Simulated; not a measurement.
Input

```
crystal:
  lattice:
    - [-1.6187087346, 1.6187087346, 1.7443205324]
    - [1.6187087346, -1.6187087346, 1.7443205324]
    - [1.6187087346, 1.6187087346, -1.7443205324]
  atoms:
    - { symbol: Al, position: [0.0, 0.0, 0.0] }
basis:
  ecutwfc: 420
kpoints:
  mp_grid: { grid: [22, 22, 22] }
hamiltonian:
  xc: pbe
scf:
  occupations: { method: gaussian, width: 0.15 }
output:
  forces: true
  stress: true
  eigenvalues: true
  write_density: true
  write_potential: true
  elf: true
  volumetric_format: npy
```

Command:

```sh
dft run input.yaml --threads 1 --pin off --max-ram 2048MiB --backend cpu --events-out ev --progress --plain --runs-dir out
```

Below, planes, directions and counts refer to the conventional cell (a = 3.24 Å, b = 3.24 Å, c = 3.49 Å, α = 90.00°, β = 90.00°, γ = 90.00°).

Space group I4/mmm; a cell that goes back to a database of computed crystals (as listed there, or changed since), not necessarily the ambient phase; computed pressure about −5 GPa in this cell; computed without spin polarisation.

Method: DFT PBE, scalar-relativistic, plane waves, PAW.

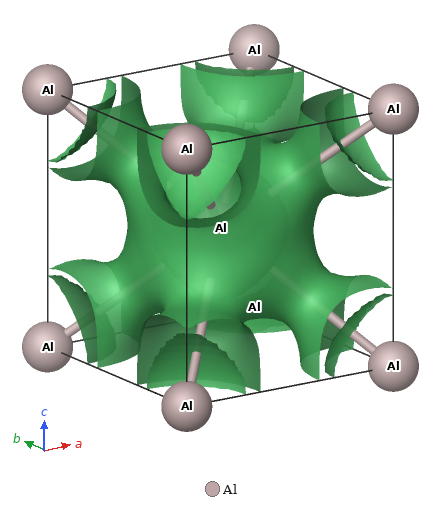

Al. Isosurface of the electron localisation function at 0.55 (green), seen at an oblique angle. Core shells and regions of very low density are left out. Sticks mark near contacts.

Question: What do the ELF domains correspond to?

Answer: The ELF exceeds this value in one network that runs through the whole crystal, counted in one cell of 2 atoms. Any copies at cell faces, edges or corners count once. There are no localised bonds or lone pairs at this value. Along the contacts the grid gives the following. Al–Al (2.88 Å): the ELF peaks at about 0.70 between the atoms.

Run time: the PBE single point behind this took 5.2 s of wall time on one thread of Intel Xeon Platinum 8488C (Sapphire Rapids). The host was shared, and the program was a development build.
